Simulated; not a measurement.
## As: nudged elastic band (part 1 of 4)

As (defect cell, 15 atoms in the cell), computed with DFT with PBE, PAW plane waves, no spin polarisation.

The structure derives from an entry of the Crystallography Open Database. Figures and captions count atoms from 1; the log counts them from 0 in places.

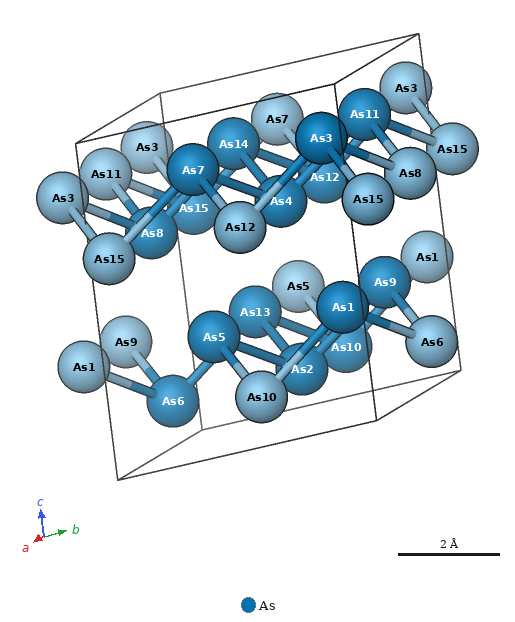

*The starting structure (ball-and-stick view of the reduced cell, seen slightly off an axis; neighbours outside the cell are drawn fainter; atoms are numbered from 1 in the order of the input).*

Near neighbours in the crystal (not all of them lie inside the picture): As has 2 As at 2.47 to 2.49 Å; As has 3 As at 2.45 to 2.53 Å.

Results in brief

- outcome: converged
- highest image above the start: 0.102 eV
- highest image above the end: 0.102 eV
- electrons treated: 225
- hardware: 4 threads of Arm Neoverse V2, 24 GiB of memory available, shared host
- wall time: 15 min (CPU time 51 min)
- peak memory: 1.9 GiB

Remarks

The k-point mesh may be coarse for a cell of this size, so the results may not be converged. Whether the highest image is a saddle point, and of what order, was not checked.

The input
```yaml
crystal:
  lattice:
    - [3.72428252, 6.45064655, -6.2e-07]
    - [-3.72428252, 6.45064655, -6.2e-07]
    - [0.0, -4.30043037, 6.96523641]
  atoms:
    - { symbol: As, position: [0.11514326, 0.11324016, 0.33969055] }
    - { symbol: As, position: [0.38566761, 0.38725476, 0.16386772] }
    - { symbol: As, position: [0.11608625, 0.11382927, 0.8416828] }
    - { symbol: As, position: [0.38497018, 0.387144, 0.66255547] }
    - { symbol: As, position: [0.10988847, 0.60881876, 0.34048729] }
    - { symbol: As, position: [0.38308865, 0.88613756, 0.15756576] }
    - { symbol: As, position: [0.11218091, 0.60967765, 0.83685924] }
    - { symbol: As, position: [0.38529358, 0.88789385, 0.65729081] }
    - { symbol: As, position: [0.61049184, 0.11241602, 0.33962872] }
    - { symbol: As, position: [0.88332511, 0.38087772, 0.15559222] }
    - { symbol: As, position: [0.61692708, 0.11089852, 0.83677239] }
    - { symbol: As, position: [0.88676587, 0.38295623, 0.65875704] }
    - { symbol: As, position: [0.6155351, 0.61411501, 0.34000419] }
    - { symbol: As, position: [0.61487781, 0.61610712, 0.83963867] }
    - { symbol: As, position: [0.8817554, 0.88761574, 0.65570757] }
kpoints:
  mp_grid: { grid: [2, 2, 2] }
magnetization:
  spin_polarized: false
scf:
  occupations: { method: cold, width: 0.15 }
hamiltonian:
  pseudopotentials: { kind: paw }
  xc: pbe
basis:
  ecutwfc: 420
neb:
  images: 5
  relax_end_points: true
  climbing: true
  f_tol: 0.05
  max_iterations: 40
  order_check: false
  final_atoms:
    - { symbol: As, position: [0.11514326, 0.11324016, 0.33969055] }
    - { symbol: As, position: [0.38566761, 0.38725476, 0.16386772] }
    - { symbol: As, position: [0.11608625, 0.11382927, 0.8416828] }
    - { symbol: As, position: [0.38497018, 0.387144, 0.66255547] }
    - { symbol: As, position: [-0.11587732, 0.88970181, 0.1606496] }
    - { symbol: As, position: [0.38308865, 0.88613756, 0.15756576] }
    - { symbol: As, position: [0.11218091, 0.60967765, 0.83685924] }
    - { symbol: As, position: [0.38529358, 0.88789385, 0.65729081] }
    - { symbol: As, position: [0.61049184, 0.11241602, 0.33962872] }
    - { symbol: As, position: [0.88332511, 0.38087772, 0.15559222] }
    - { symbol: As, position: [0.61692708, 0.11089852, 0.83677239] }
    - { symbol: As, position: [0.88676587, 0.38295623, 0.65875704] }
    - { symbol: As, position: [0.6155351, 0.61411501, 0.34000419] }
    - { symbol: As, position: [0.61487781, 0.61610712, 0.83963867] }
    - { symbol: As, position: [0.8817554, 0.88761574, 0.65570757] }
```

Command:
```bash
dft run input.yaml --threads 4 --pin off --max-ram 8192MiB --backend cpu --events-out ev --progress --plain --runs-dir out
```

What the program printed
```
Warning: neb: disabling space-group detection — the band's intermediate images generally break the endpoint symmetry, so no spatial operation reduces the k-mesh or symmetrises the density, except that a semilocal band can use its path's symmetry ahead of convergence; time reversal is kept, so that k and −k are solved as one point where they differ and the mesh holds both, and exact exchange and, on two spinor components, a DFT+U term hold to it where the run has them: on two components no moment then forms, and a state that bears one, which a typed moment (crystal.atoms[].spin; refused beside efield: under a hybrid functional) reaches, can lie lower, under hf by electronvolts; crystal.symmetry.detect: false (a key that needs symmetry detection or time reversal refuses this as the deck is read) with time_reversal: false beside it drops time reversal too
Engine: dft, aarch64-unknown-linux-gnu
Pseudopotentials: kind: paw
Pseudopotential: As, paw, valence charge 15, recommended cutoff 420 eV (normal), As.paw
Functional definition: PBE
  parameter kappa = 0.804
  parameter beta = 0.06672455060314922
  exchange = pbe_x(kappa = kappa, mu = beta*pi^2/3)
  correlation = pbe_c(beta = beta)
parallel-image band execution: 2 concurrent image workers
NEB image 0
Crystal: 15 atoms, lattice volume = 334.666 Å³
Basis set: ecut = 420 eV, 6563 PW (Γ), exchange–correlation on 100×100×120 points (8 copies of the dense FFT grid, shifted against one another)
Bands: 135, of which v1, the nominal top of the filled ones, is band 113 counted from 1 (112 counted from 0)
Symmetry: 1 space group operations
k-points: 8
Non-local potential: As, projectors of the file, l = 0: 2, l = 1: 2, l = 2: 3, l = 3: 1
PAW form: soft (Blöchl's): semilocal exchange-correlation on the pseudo side does not see the compensation charge
PAW one-centre angular grid: As, 590 points (default); XC on 64 Gauss nodes
Initial density: superposition of atomic densities (neutral atoms: chi_scale 0, normalization atom), corrected by the library's trained network
Initial wavefunctions: pseudopotential atomic-orbital guess
Functional: x = pbe(κ = 0.804, μ = 0.2195149727645171), c = pbe(β = 0.06672455060314922)
SCF iter   1: F=—  HF=-72840.184171 eV  |F-HF|=—  |Δ(HF+E_count)|=         —  Δρ=4.57e-3  dr2=2.60e-1  ethr=1.77e-3  ⟨swp⟩=5.8  Hψ=3809  notcnv=0
preconditioner: auto → LDOS  [insulator: Δε(μ)=0.132 eV  Ē_g=9.289 eV  σ=0.150 eV  W_gap=0.56  n_scr=88 (ndim 8)  ℏωp=17.6 eV  f_vac=0.031  D(μ)=9.22/eV (n_scr^D=58)  ε∞_Penn≈4.6  β→1.0]
SCF iter   2: F=—  HF=-72840.153290 eV  |F-HF|=—  |Δ(HF+E_count)|=   3.09e-2  S|Δr|=    0.00e0  Δρ=1.45e-3  dr2=2.07e-2  ethr=1.16e-4  ⟨swp⟩=1.1  Hψ=1249  notcnv=0  defer=4
SCF iter   3: F=—  HF=-72840.152659 eV  |F-HF|=—  |Δ(HF+E_count)|=   6.31e-4  S|Δr|=    0.00e0  Δρ=1.01e-3  dr2=9.05e-3  ethr=9.21e-6  ⟨swp⟩=2.0  Hψ=1881  notcnv=0  defer=4
SCF iter   4: F=—  HF=-72840.149010 eV  |F-HF|=—  |Δ(HF+E_count)|=   3.65e-3  S|Δr|=    0.00e0  Δρ=2.11e-4  dr2=4.01e-4  ethr=4.02e-6  ⟨swp⟩=2.0  Hψ=1877  notcnv=0  defer=4
SCF iter   5: F=—  HF=-72840.148999 eV  |F-HF|=—  |Δ(HF+E_count)|=   1.16e-5  S|Δr|=    0.00e0  Δρ=9.31e-5  dr2=9.46e-5  ethr=1.78e-7  ⟨swp⟩=2.0  Hψ=1212  notcnv=0  defer=4
SCF iter   6: F=—  HF=-72840.149005 eV  |F-HF|=—  |Δ(HF+E_count)|=   6.15e-6  S|Δr|=    0.00e0  Δρ=3.83e-5  dr2=1.47e-5  ethr=4.21e-8  ⟨swp⟩=2.0  Hψ=1869  notcnv=0  defer=4
SCF iter   7: F=—  HF=-72840.149004 eV  |F-HF|=—  |Δ(HF+E_count)|=   6.02e-7  S|Δr|=    0.00e0  Δρ=1.51e-5  dr2=2.17e-6  ethr=6.52e-9  ⟨swp⟩=2.0  Hψ=1154  notcnv=0  defer=4
SCF iter   8: F=—  HF=-72840.149004 eV  |F-HF|=—  |Δ(HF+E_count)|=   1.17e-7  S|Δr|=    0.00e0  Δρ=6.42e-6  dr2=4.20e-7  ethr=9.64e-10  ⟨swp⟩=2.0  Hψ=1157  notcnv=0  defer=4
SCF iter   9: F=-72840.149004 eV  HF=-72840.149004 eV  |F-HF|=5.87e-8  |Δ(HF+E_count)|=   4.66e-8  S|Δr|=    0.00e0  Δρ=2.63e-6  dr2=6.77e-8  ethr=4.44e-11  ⟨swp⟩=4.0  Hψ=3797  notcnv=0
SCF 1 converged in 9 iterations: F = -72840.149004 eV  dr2 = 6.77e-8
  greatest PAW one-centre occupation: 0.999 electrons in one spin orbital (limit 2), on the As atom at site 3 (counted from 0), in its partial waves of l = 2
NSCF: frozen V_eff on 8 k-points
NEB image 6
SCF iter   1: F=—  HF=-72840.164340 eV  |F-HF|=—  |Δ(HF+E_count)|=         —  Δρ=4.12e-3  dr2=2.01e-1  ethr=1.77e-3  ⟨swp⟩=5.6  Hψ=3780  notcnv=0
preconditioner: auto → LDOS  [metal: Δε(μ)=0.053 eV  Ē_g=9.284 eV  σ=0.150 eV  W_gap=0.22  n_scr=88 (ndim 8)  ℏωp=17.6 eV  f_vac=0.031  D(μ)=9.64/eV (n_scr^D=58)  β→1.0]
SCF iter   2: F=—  HF=-72840.140411 eV  |F-HF|=—  |Δ(HF+E_count)|=   2.39e-2  S|Δr|=    0.00e0  Δρ=1.39e-3  dr2=2.05e-2  ethr=8.94e-5  ⟨swp⟩=1.1  Hψ=1249  notcnv=0  defer=6
SCF iter   3: F=—  HF=-72840.139580 eV  |F-HF|=—  |Δ(HF+E_count)|=   8.30e-4  S|Δr|=    0.00e0  Δρ=9.40e-4  dr2=7.91e-3  ethr=9.10e-6  ⟨swp⟩=2.0  Hψ=1880  notcnv=0  defer=6
SCF iter   4: F=—  HF=-72840.136389 eV  |F-HF|=—  |Δ(HF+E_count)|=   3.19e-3  S|Δr|=    0.00e0  Δρ=2.64e-4  dr2=7.33e-4  ethr=3.52e-6  ⟨swp⟩=2.0  Hψ=1878  notcnv=0  defer=6
SCF iter   5: F=—  HF=-72840.136348 eV  |F-HF|=—  |Δ(HF+E_count)|=   4.11e-5  S|Δr|=    0.00e0  Δρ=1.35e-4  dr2=2.07e-4  ethr=3.26e-7  ⟨swp⟩=2.0  Hψ=1144  notcnv=0  defer=6
SCF iter   6: F=—  HF=-72840.136318 eV  |F-HF|=—  |Δ(HF+E_count)|=   3.00e-5  S|Δr|=    0.00e0  Δρ=7.19e-5  dr2=5.75e-5  ethr=9.20e-8  ⟨swp⟩=2.0  Hψ=1806  notcnv=0  defer=6
SCF iter   7: F=—  HF=-72840.136330 eV  |F-HF|=—  |Δ(HF+E_count)|=   1.21e-5  S|Δr|=    0.00e0  Δρ=2.95e-5  dr2=9.37e-6  ethr=2.56e-8  ⟨swp⟩=2.0  Hψ=1118  notcnv=0  defer=6
SCF iter   8: F=—  HF=-72840.136329 eV  |F-HF|=—  |Δ(HF+E_count)|=   9.93e-7  S|Δr|=    0.00e0  Δρ=1.04e-5  dr2=9.61e-7  ethr=4.16e-9  ⟨swp⟩=2.0  Hψ=1119  notcnv=0  defer=6
SCF iter   9: F=-72840.136328 eV  HF=-72840.136329 eV  |F-HF|=7.84e-8  |Δ(HF+E_count)|=   7.35e-8  S|Δr|=    0.00e0  Δρ=3.18e-6  dr2=9.19e-8  ethr=4.44e-11  ⟨swp⟩=3.0  Hψ=3893  notcnv=0
SCF 2 converged in 9 iterations: F = -72840.136328 eV  dr2 = 9.19e-8
[... from here on the iterations of each SCF are left out, up to the last one ...]
NSCF: frozen V_eff on 8 k-points
NEB end point (image 0): max|allowed force component| = 1.256e0 eV/Å (the criterion of neb.relax_end_points is 1.000e-2)
NEB end point (image 6): max|allowed force component| = 1.311e0 eV/Å (the criterion of neb.relax_end_points is 1.000e-2)
NEB image 0, for its relaxation
Initial density: handed on by an earlier stage of this run
Initial wavefunctions: those handed on with the density
preconditioner: auto → LDOS  [metal: Δε(μ)=0.012 eV  Ē_g=9.284 eV  σ=0.150 eV  W_gap=0.05  n_scr=88 (ndim 8)  ℏωp=17.6 eV  f_vac=0.030  D(μ)=12.81/eV (n_scr^D=106)  β→1.0]
SCF 3 converged in 2 iterations: F = -72840.149004 eV  dr2 = 2.58e-8
NEB image 0, for its relaxation
preconditioner: auto → LDOS  [insulator: Δε(μ)=0.236 eV  Ē_g=9.156 eV  σ=0.150 eV  W_gap=0.58  n_scr=88 (ndim 8)  ℏωp=17.6 eV  f_vac=0.021  D(μ)=13.44/eV (n_scr^D=118)  ε∞_Penn≈4.7  β→1.0]
SCF 4 converged in 10 iterations: F = -72840.493900 eV  dr2 = 3.79e-8
NEB image 0, for its relaxation
preconditioner: auto → LDOS  [insulator: Δε(μ)=0.266 eV  Ē_g=9.151 eV  σ=0.150 eV  W_gap=0.52  n_scr=88 (ndim 8)  ℏωp=17.6 eV  f_vac=0.023  D(μ)=12.96/eV (n_scr^D=118)  ε∞_Penn≈4.7  β→1.0]
SCF 5 converged in 9 iterations: F = -72840.517448 eV  dr2 = 2.31e-8
NEB image 0, for its relaxation
preconditioner: auto → LDOS  [metal: Δε(μ)=0.223 eV  Ē_g=9.162 eV  σ=0.150 eV  W_gap=0.48  n_scr=88 (ndim 8)  ℏωp=17.6 eV  f_vac=0.022  D(μ)=12.96/eV (n_scr^D=118)  β→1.0]
SCF 6 converged in 8 iterations: F = -72840.521675 eV  dr2 = 1.30e-8
NEB image 0, for its relaxation
preconditioner: auto → LDOS  [metal: Δε(μ)=0.224 eV  Ē_g=9.166 eV  σ=0.150 eV  W_gap=0.49  n_scr=88 (ndim 8)  ℏωp=17.6 eV  f_vac=0.023  D(μ)=13.03/eV (n_scr^D=118)  β→1.0]
SCF 7 converged in 6 iterations: F = -72840.522211 eV  dr2 = 3.09e-8
NEB image 0, for its relaxation
preconditioner: auto → LDOS  [metal: Δε(μ)=0.221 eV  Ē_g=9.164 eV  σ=0.150 eV  W_gap=0.47  n_scr=88 (ndim 8)  ℏωp=17.6 eV  f_vac=0.022  D(μ)=12.96/eV (n_scr^D=118)  β→1.0]
SCF 8 converged in 6 iterations: F = -72840.522366 eV  dr2 = 9.67e-8
NEB image 0
preconditioner: auto → LDOS  [metal: Δε(μ)=0.222 eV  Ē_g=9.164 eV  σ=0.150 eV  W_gap=0.47  n_scr=88 (ndim 8)  ℏωp=17.6 eV  f_vac=0.022  D(μ)=12.96/eV (n_scr^D=118)  β→1.0]
SCF 9 converged in 2 iterations: F = -72840.522366 eV  dr2 = 4.11e-8
NSCF: frozen V_eff on 8 k-points
NEB end point (image 0): relaxed in 41 SCF iterations, 0.373362 eV lower, largest move of an atom 0.234 Å; not tested for a saddle point
NEB image 6, for its relaxation
preconditioner: auto → LDOS  [metal: Δε(μ)=0.026 eV  Ē_g=9.284 eV  σ=0.150 eV  W_gap=0.12  n_scr=88 (ndim 8)  ℏωp=17.6 eV  f_vac=0.030  D(μ)=12.18/eV (n_scr^D=88)  β→1.0]
SCF 10 converged in 2 iterations: F = -72840.136328 eV  dr2 = 2.65e-8
NEB image 6, for its relaxation
preconditioner: auto → LDOS  [insulator: Δε(μ)=0.236 eV  Ē_g=9.155 eV  σ=0.150 eV  W_gap=0.51  n_scr=88 (ndim 8)  ℏωp=17.6 eV  f_vac=0.021  D(μ)=13.04/eV (n_scr^D=118)  ε∞_Penn≈4.7  β→1.0]
SCF 11 converged in 10 iterations: F = -72840.494509 eV  dr2 = 8.39e-8
NEB image 6, for its relaxation
preconditioner: auto → LDOS  [metal: Δε(μ)=0.239 eV  Ē_g=9.153 eV  σ=0.150 eV  W_gap=0.41  n_scr=88 (ndim 8)  ℏωp=17.6 eV  f_vac=0.023  D(μ)=12.65/eV (n_scr^D=106)  β→1.0]
SCF 12 converged in 9 iterations: F = -72840.519004 eV  dr2 = 5.62e-8
NEB image 6, for its relaxation
preconditioner: auto → LDOS  [metal: Δε(μ)=0.027 eV  Ē_g=9.161 eV  σ=0.150 eV  W_gap=0.13  n_scr=88 (ndim 8)  ℏωp=17.6 eV  f_vac=0.022  D(μ)=12.54/eV (n_scr^D=106)  β→1.0]
SCF 13 converged in 7 iterations: F = -72840.521499 eV  dr2 = 4.06e-8
NEB image 6, for its relaxation
preconditioner: auto → LDOS  [metal: Δε(μ)=0.035 eV  Ē_g=9.168 eV  σ=0.150 eV  W_gap=0.17  n_scr=88 (ndim 8)  ℏωp=17.6 eV  f_vac=0.023  D(μ)=12.55/eV (n_scr^D=106)  β→1.0]
SCF 14 converged in 7 iterations: F = -72840.522211 eV  dr2 = 9.05e-8
NEB image 6, for its relaxation
preconditioner: auto → LDOS  [metal: Δε(μ)=0.045 eV  Ē_g=9.166 eV  σ=0.150 eV  W_gap=0.22  n_scr=88 (ndim 8)  ℏωp=17.6 eV  f_vac=0.022  D(μ)=12.48/eV (n_scr^D=106)  β→1.0]
SCF 15 converged in 7 iterations: F = -72840.522384 eV  dr2 = 7.22e-8
NEB image 6, for its relaxation
preconditioner: auto → LDOS  [metal: Δε(μ)=0.050 eV  Ē_g=9.166 eV  σ=0.150 eV  W_gap=0.24  n_scr=88 (ndim 8)  ℏωp=17.6 eV  f_vac=0.023  D(μ)=12.33/eV (n_scr^D=88)  β→1.0]
SCF 16 converged in 7 iterations: F = -72840.522441 eV  dr2 = 4.26e-8
NEB image 6
preconditioner: auto → LDOS  [metal: Δε(μ)=0.052 eV  Ē_g=9.165 eV  σ=0.150 eV  W_gap=0.25  n_scr=88 (ndim 8)  ℏωp=17.6 eV  f_vac=0.023  D(μ)=12.35/eV (n_scr^D=88)  β→1.0]
SCF 17 converged in 2 iterations: F = -72840.522441 eV  dr2 = 1.63e-8
NSCF: frozen V_eff on 8 k-points
NEB end point (image 6): relaxed in 49 SCF iterations, 0.386113 eV lower, largest move of an atom 0.231 Å; not tested for a saddle point
NEB image 1
preconditioner: auto → LDOS  [metal: Δε(μ)=0.013 eV  Ē_g=9.124 eV  σ=0.150 eV  W_gap=0.06  n_scr=88 (ndim 8)  ℏωp=17.6 eV  f_vac=0.017  D(μ)=8.21/eV (n_scr^D=58)  β→1.0]
SCF 18 converged in 9 iterations: F = -72840.451031 eV  dr2 = 7.65e-8
NEB image 2
preconditioner: auto → LDOS  [metal: Δε(μ)=0.040 eV  Ē_g=9.087 eV  σ=0.150 eV  W_gap=0.18  n_scr=88 (ndim 8)  ℏωp=17.6 eV  f_vac=0.013  D(μ)=8.82/eV (n_scr^D=58)  β→1.0]
SCF 19 converged in 9 iterations: F = -72840.305883 eV  dr2 = 5.47e-8
NEB image 3
preconditioner: auto → LDOS  [metal: Δε(μ)=0.096 eV  Ē_g=9.076 eV  σ=0.150 eV  W_gap=0.45  n_scr=88 (ndim 8)  ℏωp=17.6 eV  f_vac=0.011  D(μ)=7.18/eV (n_scr^D=46)  β→1.0]
SCF 20 converged in 9 iterations: F = -72840.275076 eV  dr2 = 3.17e-8
NEB image 4
preconditioner: auto → LDOS  [metal: Δε(μ)=0.022 eV  Ē_g=9.088 eV  σ=0.150 eV  W_gap=0.10  n_scr=88 (ndim 8)  ℏωp=17.6 eV  f_vac=0.012  D(μ)=8.49/eV (n_scr^D=58)  β→1.0]
SCF 21 converged in 9 iterations: F = -72840.305566 eV  dr2 = 5.15e-8
NEB image 5
preconditioner: auto → LDOS  [metal: Δε(μ)=0.061 eV  Ē_g=9.126 eV  σ=0.150 eV  W_gap=0.30  n_scr=88 (ndim 8)  ℏωp=17.6 eV  f_vac=0.017  D(μ)=7.61/eV (n_scr^D=52)  β→1.0]
SCF 22 converged in 9 iterations: F = -72840.446652 eV  dr2 = 7.70e-8
NEB iter   1: max|band force component| = 4.625e-1 eV/Å  barrier→ = 0.2473 eV  barrier← = 0.2474 eV  CI = image 3  Δτ_max = 0.1240 Å  (67 SCF iters)
NEB image 1
preconditioner: auto → LDOS  [metal: Δε(μ)=0.085 eV  Ē_g=9.164 eV  σ=0.150 eV  W_gap=0.41  n_scr=88 (ndim 8)  ℏωp=17.6 eV  f_vac=0.022  D(μ)=8.19/eV (n_scr^D=58)  β→1.0]
SCF 23 converged in 8 iterations: F = -72840.495193 eV  dr2 = 2.92e-8
NEB image 2
preconditioner: auto → LDOS  [metal: Δε(μ)=0.038 eV  Ē_g=9.103 eV  σ=0.150 eV  W_gap=0.18  n_scr=88 (ndim 8)  ℏωp=17.6 eV  f_vac=0.017  D(μ)=6.75/eV (n_scr^D=34)  β→1.0]
SCF 24 converged in 8 iterations: F = -72840.368329 eV  dr2 = 3.30e-8
NEB image 3
preconditioner: auto → LDOS  [insulator: Δε(μ)=0.142 eV  Ē_g=9.068 eV  σ=0.150 eV  W_gap=0.60  n_scr=88 (ndim 8)  ℏωp=17.6 eV  f_vac=0.017  D(μ)=6.10/eV (n_scr^D=34)  ε∞_Penn≈4.8  β→1.0]
SCF 25 converged in 8 iterations: F = -72840.322323 eV  dr2 = 1.02e-8
NEB image 4
preconditioner: auto → LDOS  [metal: Δε(μ)=0.051 eV  Ē_g=9.099 eV  σ=0.150 eV  W_gap=0.23  n_scr=88 (ndim 8)  ℏωp=17.6 eV  f_vac=0.016  D(μ)=6.26/eV (n_scr^D=34)  β→1.0]
SCF 26 converged in 8 iterations: F = -72840.365253 eV  dr2 = 3.33e-8
NEB image 5
preconditioner: auto → LDOS  [metal: Δε(μ)=0.088 eV  Ē_g=9.157 eV  σ=0.150 eV  W_gap=0.42  n_scr=88 (ndim 8)  ℏωp=17.6 eV  f_vac=0.020  D(μ)=7.78/eV (n_scr^D=58)  β→1.0]
SCF 27 converged in 8 iterations: F = -72840.483433 eV  dr2 = 7.68e-8
NEB iter   2: max|band force component| = 3.429e-1 eV/Å  barrier→ = 0.2000 eV  barrier← = 0.2001 eV  CI = image 3  Δτ_max = 0.1589 Å  (40 SCF iters)
[... from here on the SCF iterations and repeated set-up lines of each step are left out, up to the last step ...]
NEB image 1
SCF 28 converged in 7 iterations: F = -72840.496622 eV  dr2 = 9.62e-8
NEB image 2
SCF 29 converged in 7 iterations: F = -72840.417405 eV  dr2 = 6.44e-8
NEB image 3
SCF 30 converged in 7 iterations: F = -72840.330294 eV  dr2 = 2.35e-8
NEB image 4
SCF 31 converged in 8 iterations: F = -72840.443347 eV  dr2 = 6.11e-9
NEB image 5
SCF 32 converged in 7 iterations: F = -72840.479289 eV  dr2 = 7.35e-8
NEB iter   3: max|band force component| = 3.852e-1 eV/Å  barrier→ = 0.1921 eV  barrier← = 0.1921 eV  CI = image 3  Δτ_max = 0.0796 Å  (36 SCF iters)
NEB image 1
SCF 33 converged in 7 iterations: F = -72840.492492 eV  dr2 = 3.63e-8
NEB image 2
SCF 34 converged in 7 iterations: F = -72840.454002 eV  dr2 = 3.77e-8
NEB image 3
SCF 35 converged in 6 iterations: F = -72840.331253 eV  dr2 = 2.56e-8
NEB image 4
SCF 36 converged in 7 iterations: F = -72840.483819 eV  dr2 = 2.33e-8
NEB image 5
SCF 37 converged in 8 iterations: F = -72840.477079 eV  dr2 = 2.13e-8
NEB iter   4: max|band force component| = 2.107e-1 eV/Å  barrier→ = 0.1911 eV  barrier← = 0.1912 eV  CI = image 3  Δτ_max = 0.1590 Å  (35 SCF iters)
NEB image 1
SCF 38 converged in 8 iterations: F = -72840.480662 eV  dr2 = 3.07e-8
NEB image 2
SCF 39 converged in 7 iterations: F = -72840.494409 eV  dr2 = 5.83e-8
NEB image 3
SCF 40 converged in 6 iterations: F = -72840.333354 eV  dr2 = 6.92e-8
NEB image 4
SCF 41 converged in 8 iterations: F = -72840.509096 eV  dr2 = 1.31e-8
NEB image 5
SCF 42 converged in 8 iterations: F = -72840.468819 eV  dr2 = 2.15e-8
NEB iter   5: max|band force component| = 1.973e-1 eV/Å  barrier→ = 0.1890 eV  barrier← = 0.1891 eV  CI = image 3  Δτ_max = 0.0908 Å  (37 SCF iters)
NEB image 1
SCF 43 converged in 7 iterations: F = -72840.474781 eV  dr2 = 5.20e-8
NEB image 2
SCF 44 converged in 6 iterations: F = -72840.509374 eV  dr2 = 7.18e-8
NEB image 3
SCF 45 converged in 6 iterations: F = -72840.339647 eV  dr2 = 6.07e-8
NEB image 4
SCF 46 converged in 6 iterations: F = -72840.514586 eV  dr2 = 6.85e-8
NEB image 5
SCF 47 converged in 6 iterations: F = -72840.470178 eV  dr2 = 5.20e-8
```
